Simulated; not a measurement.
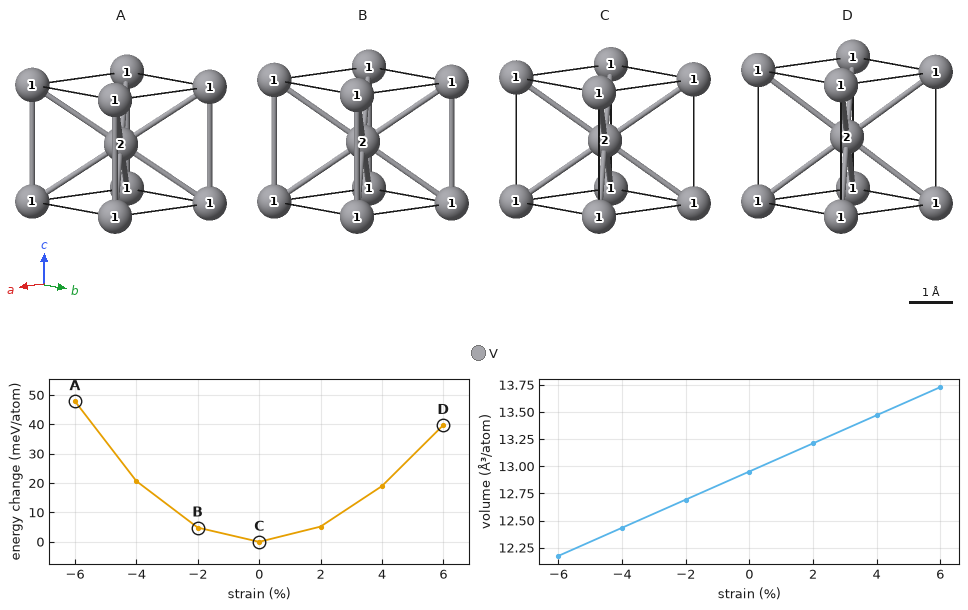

Members of a series of calculations on crystalline V (set up in Im-3m), marked on the first curve. The picture is a ball-and-stick view of the cell of the calculation, seen from a free direction.

All numbers below come from DFT PBEsol, scalar-relativistic, plane waves, PAW. Set-up: plane-wave cutoff 420 eV; k-point mesh 14 × 14 × 14; occupations gaussian; smearing width 0.1 eV; no spin polarisation.

Question: Describe the series.

Answer: Strain along c alone, the other axes held, atoms relaxed. A (strain −6.0 %): energy change 47.9 meV/atom, volume 12.17 Å³ per atom. B (strain −2.0 %): energy change 4.8 meV/atom, volume 12.69 Å³ per atom. C (strain 0.0 %): energy change 0.0 meV/atom, volume 12.95 Å³ per atom. D (strain 6.0 %): energy change 39.8 meV/atom, volume 13.73 Å³ per atom. The rest compares A with D. Cell: a = b unchanged at 2.959 Å, c 2.781 → 3.136 Å (+12.8 %). Volume +12.8 %. Some distances before and after: V–V 2.781 → 3.136 Å, V–V 2.512 → 2.615 Å.

Time and hardware: 7 of the runs behind this (PBEsol single point; inputs of 2 atoms) took 4.2 to 11 s of wall time each (median 9.6 s), on one thread (processor not recorded). Launch command: `dft run input.yaml --threads 1 --pin off --max-ram 1331MiB --backend cpu --events-out ev --progress --plain --runs-dir out`. The program was a development build.
